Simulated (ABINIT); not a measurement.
System: a single 1H layer of MoTe₂, 3 atoms in the cell.

```cif
data_structure
_symmetry_space_group_name_H-M 'P 1'
_symmetry_Int_Tables_number 1
_cell_length_a 3.5602
_cell_length_b 3.5602
_cell_length_c 17.5241
_cell_angle_alpha 90.000
_cell_angle_beta 90.000
_cell_angle_gamma 120.000
_cell_volume 192.36
loop_
_atom_site_label
_atom_site_type_symbol
_atom_site_fract_x
_atom_site_fract_y
_atom_site_fract_z
_atom_site_occupancy
Te1 Te 0.33333 0.66667 0.10214 1
Te2 Te 0.33333 0.66667 0.89786 1
Mo1 Mo 0.00000 0.00000 0.00000 1
```

Method: LDA, JTH PAW LDA v2.0, no spin polarisation, no spin-orbit coupling, 9×9×2 k mesh, 408 eV cutoff, Fermi-Dirac smearing of 0.05 eV (ABINIT 10.8.3 (patched build)).

What will the band structure and density of states look like? The path is Γ–M–K–Γ.

The material is gapped. The gap along this path is 1.04 eV and direct: both edges lie at K. The top valence level at K is a single band, not degenerate (spin aside). The direct gaps are 1.04 eV at K and 1.76 eV at M. Within the window shown, the tallest peak of the filled states lies 1.5 eV under the valence-band top, at about 4.3 states per eV and cell.

Spin-orbit coupling is left out, which matters for Te and Mo. LDA, GGA and most meta-GGA functionals understate gaps.

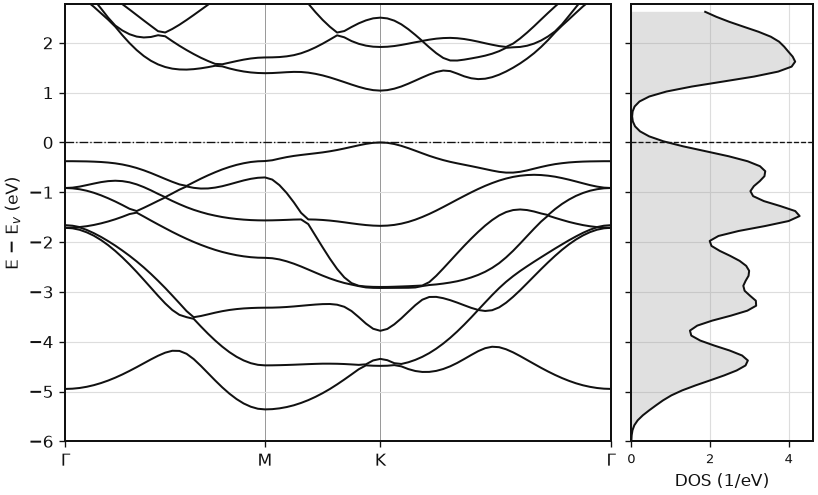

Band structure and density of states. Energies are counted from the top of the valence band. The DOS curve is built from the levels of the k mesh with Gaussians 0.55 eV wide, which also blur the band edges; ripples of that width can come from the mesh.

Timing: a run of the LDA band structure behind this (3 atoms in its input) took 6.1 min on one thread of AMD EPYC 7R43 (Zen 3). The command was `abinit run.abi > log 2>&1`. The host was shared with other jobs, which can slow a run.
